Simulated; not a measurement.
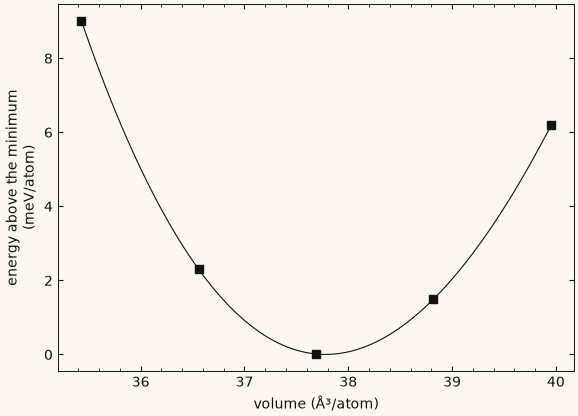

The figure shows the energy above the minimum against volume.

Computed with an electronic-structure code: third-order Birch-Murnaghan fit to density functional energies at scaled volumes of the given relaxed cell, shape and atoms relaxed at each volume (as far as symmetry leaves them free); energies count from the fitted minimum; plane waves with PAW datasets, Γ-centred k mesh. Level: r2SCAN, no spin polarisation.

For which of these solids was it computed?
A. Zr₂SN₂, P-3m1 (No. 164)
B. K₂Se, Fm-3m (No. 225)
C. HfBrN, Pmmn (No. 59)

Answer. B, K₂Se: energy above the minimum from 0.0 meV/atom to 9.0 meV/atom, V0 37.78 Å³/atom, B0 17.6 GPa. The others give: Zr₂SN₂, energy above the minimum from 0.0 meV/atom to 30.7 meV/atom, V0 14.6 Å³/atom, B0 167 GPa; HfBrN, energy above the minimum from 0.0 meV/atom to 5.6 meV/atom, V0 21.96 Å³/atom, B0 14.2 GPa.

For HfBrN, limits of the calculation: pressure derivative unusual.

For Zr₂SN₂, limits of the calculation: odd k mesh can miss points on the zone edge.

Run times: 15 of the runs behind this (inputs of 3 to 6 atoms) took 4.7 s to 17 min of wall time each (median 23 s), on one thread of Arm Neoverse N1 or Intel Xeon Platinum 8488C (Sapphire Rapids), where recorded. Some hosts were shared, so the times are rough. The program was a development build.
